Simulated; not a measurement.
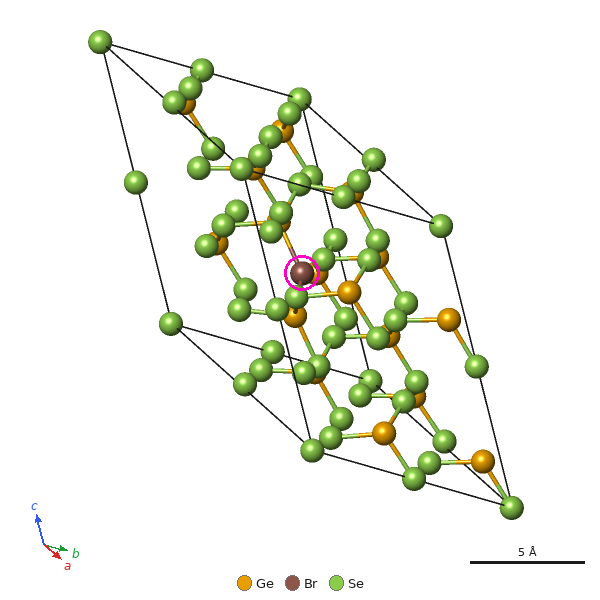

The figure gives a ball-and-stick picture of the atoms, viewed from a general direction. The edges of the supercell are marked. The host is GeSe2, in a cell of 48 sites, and the cell carries a charge of -1. A ring marks the defect's site.

### What defect is present?

Bromine on a selenium site (a substitutional impurity). It is bonded to two Ge in a bent arrangement at about 2.5 Å.

The atoms were relaxed in the host's cell with DFT PBE, scalar-relativistic, plane waves, PAW.

The PBE relaxation behind this (48 atoms in its input) took 3.4 min on 4 threads of AMD EPYC 9R45 (Zen 5), with a peak memory of 7 GiB. The machine was shared, so the time is rough. The program was a development build.
